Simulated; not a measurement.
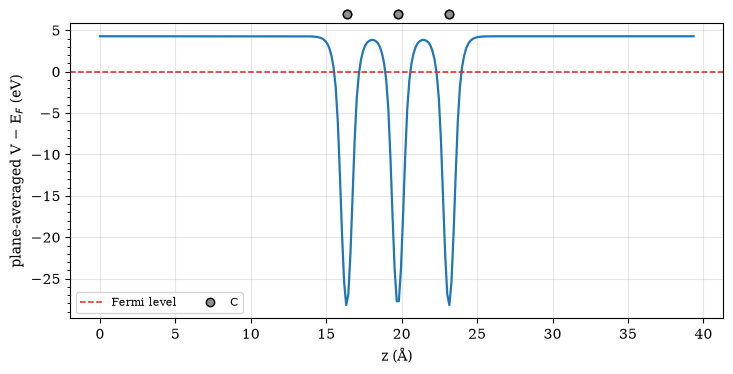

The picture shows: C (slab). Plane average of the electrostatic potential energy of an electron across the slab. Circles mark the heights of the atoms.

Level of theory: DFT PBE+D3(BJ), scalar-relativistic, plane waves, PAW.

In a PAW calculation such maps are meaningful between the atoms, not at the nuclei.

```cif
data_structure
_symmetry_space_group_name_H-M 'P 1'
_symmetry_Int_Tables_number 1
_cell_length_a 2.4652
_cell_length_b 2.4652
_cell_length_c 39.4811
_cell_angle_alpha 90.000
_cell_angle_beta 90.000
_cell_angle_gamma 120.000
_cell_volume 207.78
loop_
_atom_site_label
_atom_site_type_symbol
_atom_site_fract_x
_atom_site_fract_y
_atom_site_fract_z
_atom_site_occupancy
C1 C 0.00000 0.00000 0.41410 1
C2 C 0.66667 0.33333 0.41409 1
C3 C 0.00000 0.00000 0.50000 1
C4 C 0.33333 0.66667 0.50000 1
C5 C 0.00000 0.00000 0.58590 1
C6 C 0.66667 0.33333 0.58591 1
```

> How far above the Fermi level of the calculation is the vacuum level?

4.3 eV.

> What are the slab's thickness and the vacuum gap?

The outermost nuclei are 6.8 Å apart, in 3 atomic planes; the rest of the cell's height, 32.7 Å, is vacuum.

The run behind this (6 atoms in its input) took 15 s on one thread of Intel Xeon Platinum 8488C (Sapphire Rapids). Launch command: `dft run input.yaml --threads 1 --pin off --max-ram 2560MiB --backend cpu --events-out ev --progress --plain --runs-dir out`. The host was shared, so the time is rough. The program was a development build.
